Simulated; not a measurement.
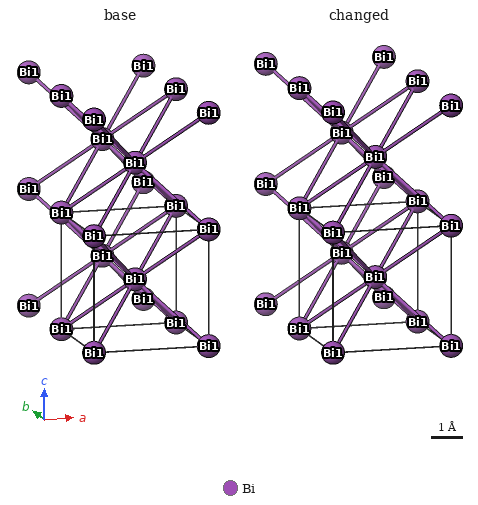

Left: a symmetric starting cell of Bi. Right: the same structure after one change, at the same scale. A ball-and-stick model of the conventional cell (2 times the calculation's cell), repeated 1 × 2 × 2 with one cell outlined, seen slightly off an axis. Lengths and directions refer to the drawn axes.

These are results of DFT PBE, scalar-relativistic, plane waves, PAW, not measurements. (plane-wave cutoff 420 eV; k-point mesh 16 × 16 × 16; occupations gaussian; smearing width 0.1 eV; no spin polarisation)

Question: What was changed?

Answer: All lengths are scaled by +3.0 % (volume +9.4 %), the atoms keeping their fractional coordinates. No relaxation follows. The starting cell wasn't computed here and needn't be at equilibrium, so the pressure needn't be due to the change alone.

Question: And its effect?

Answer: The pressure is −3.2 GPa (not all of it need come from the change, since the unchanged cell can be under pressure at this level too). All forces vanish by symmetry. Near-neighbour distances before and after: Bi–Bi 3.432 → 3.536 Å. The space group stays Im-3m (No. 229).

Run time: the PBE single point behind this needed 2.6 s of wall time on one thread (processor not recorded). The program was a development build.
